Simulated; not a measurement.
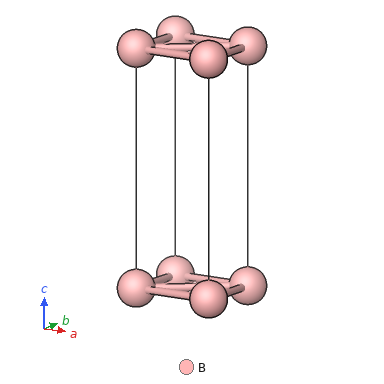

System: B, space group P6/mmm (No. 191). The picture shows the cell.

Structure:
```xyz
1
Lattice="1.7024 0.0000 0.0000 -0.8512 1.4744 0.0000 0.0000 0.0000 3.6354" Properties=species:S:1:pos:R:3 pbc="T T T"
B     0.0000    0.0000    0.0000
```

Method: homogeneous strain of a crystal along one Voigt pattern with engineering shear, fractional coordinates fixed, by plane-wave density functional theory with PAW datasets, free energies less that of the undisturbed cell; scalar-relativistic. Level: LDA, no spin polarisation.

wave cutoff 420 eV; k mesh 33×33×14; occupations Gaussian; smearing width 0.15 eV; k shift (0, 0, 0) (mesh steps); start as given; strain pattern (0, 1, 0, 0, 0, 0) (xx yy zz yz xz xy with engineering shear).

Describe the result: the energy change and tensile stress summed over the strain pattern against strain. The strain takes the values −0.04, −0.03, −0.02, −0.01, 0.00, 0.01, 0.02, 0.03, 0.04.

The energy change is 25.63 meV/atom at strain −0.04 and 34.35 meV/atom at 0.04; the lowest computed point is at strain −0.01 (−0.22 meV/atom). The tensile stress summed over the strain pattern rises from −28.1 GPa at strain −0.04 to 23.6 GPa at 0.04, and changes sign near −0.01. The slope of stress against strain at the start, which at zero pressure is the clamped-ion constant C22, is 671 GPa. The second derivative of tensile stress is −7710 GPa. The tensile stress at start is 3.88 GPa.

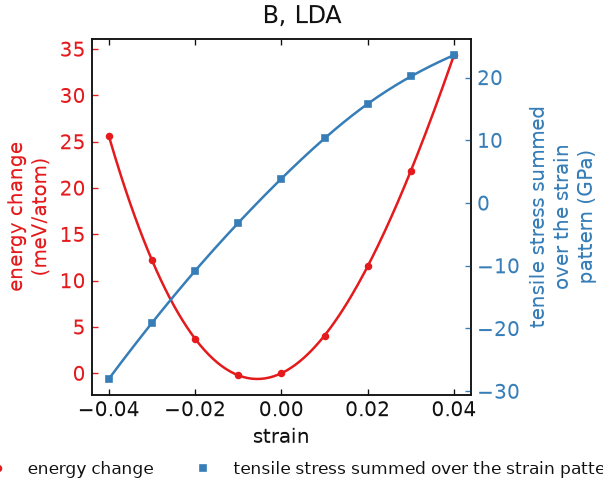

Limits of the calculation: reference crystal is not relaxed.

Cost: 9 of the runs behind this (LDA single point) took 4.2 to 17 s of wall time each (median 12 s), on one thread (processor not recorded). The program was a development build.
